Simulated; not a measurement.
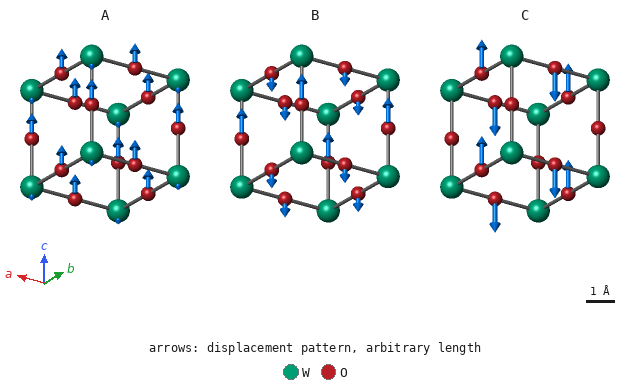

Modes of a crystal of WO3 relaxed at 3 GPa, space group Pm-3m (No. 221), at the zone centre (one member of each degenerate set). Displacements are drawn as blue arrows; their common scale and sign are arbitrary. A ball-and-stick model of the cell of the calculation, seen from a free direction.

These are results of an electronic-structure code, DFT PBEsol, scalar-relativistic, plane waves, PAW, not measurements.

Frequencies are those without the non-analytic (LO–TO) term.

> Give the symmetry species and the selection rules of each.

A is T₁u, infrared-active by symmetry (264i cm⁻¹). B is T₁u, infrared-active by symmetry (591 cm⁻¹). C is T₂u, silent by symmetry (neither infrared- nor Raman-active) (218 cm⁻¹). The crystal has a centre of inversion, so no mode is both.

Cost: the PBEsol phonon run behind this took 2.8 min of wall time on one thread of AMD EPYC 7R43 (Zen 3), with a peak memory of 1.4 GiB. The host was shared with other jobs. The program was a development build.
